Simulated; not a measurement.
Cd2TeSe

```cif
data_structure
_symmetry_space_group_name_H-M 'P 1'
_symmetry_Int_Tables_number 1
_cell_length_a 4.4956
_cell_length_b 4.4956
_cell_length_c 6.3241
_cell_angle_alpha 90.000
_cell_angle_beta 90.000
_cell_angle_gamma 90.000
_cell_volume 127.82
loop_
_atom_site_label
_atom_site_type_symbol
_atom_site_fract_x
_atom_site_fract_y
_atom_site_fract_z
_atom_site_occupancy
Cd1 Cd 0.50000 0.00000 0.76782 1
Cd2 Cd 0.00000 0.50000 0.23218 1
Te1 Te 0.00000 0.00000 0.50000 1
Se1 Se 0.50000 0.50000 0.00000 1
```

Space group P-4m2; a cell that goes back to a database of computed crystals (as listed there, or changed since), not necessarily the ambient phase; started from the database structure prototype, which need not be the ambient phase.

Level of theory: DFT, r2SCAN, plane waves, PAW.

In a PAW calculation such maps are meaningful between the atoms, not at the nuclei.

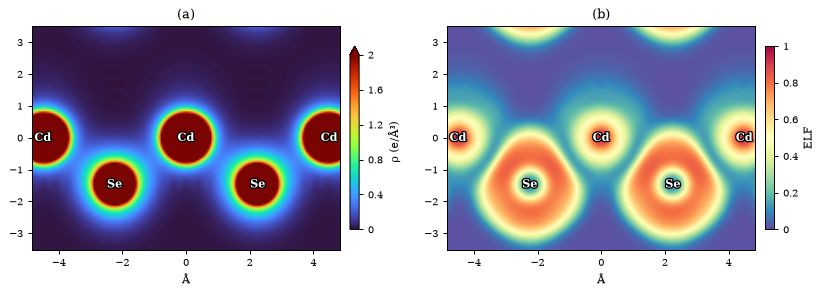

Figure 1. (a) valence electron density; (b) electron localisation function on the (010) plane of the conventional cell.

Read the bonding off the picture.

Answer. The section cuts through Cd and Se sites. Cd–Se (2.68 Å): the density is about 0.35 e/Å³ at the midpoint; the ELF is about 0.40 at the midpoint and 0.15 at its lowest between the atoms. Between the atoms the lowest density in this plane is 0.004 e/Å³. The features right at Cd lie inside the PAW spheres, where the map follows smoothed inner orbitals and isn't to be read closely.

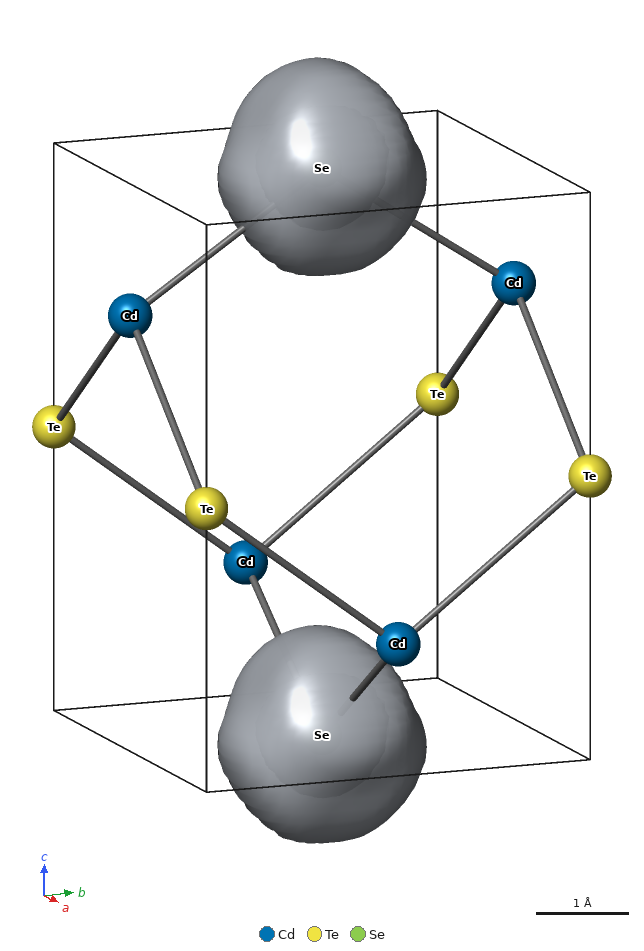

Figure 2. Isosurface of the ELF at 0.75 (grey), seen slightly off an axis. Core shells and regions of very low density are left out. Sticks mark near contacts.

Identify the bonds, lone pairs and shells in this picture.

Answer. At this value the surface marks out one region wrapped around Se (its valence shell), counted in one cell of 4 atoms. Any copies at cell faces, edges or corners count once. Along the contacts the grid gives the following. Cd–Te (2.81 Å): the ELF peaks at about 0.70 in the valence shell of Te, 1.2 Å from its nucleus, and is about 0.50 at the midpoint.

Metal or insulator at this level of theory?

Answer. It is gapped, with a Kohn–Sham gap of 0.92 eV at the computed k-points (the band edges may lie off the mesh, which would make the gap smaller).

The r2SCAN single point behind this (4 atoms in its input) needed 24 s (wall time) on 2 threads of Arm Neoverse V1, with a peak memory of 0.66 GiB. Command: `dft run input.yaml --threads 2 --pin off --max-ram 2211MiB --backend cpu --events-out ev --progress --plain --runs-dir out`. The host was shared, and the program was a development build.
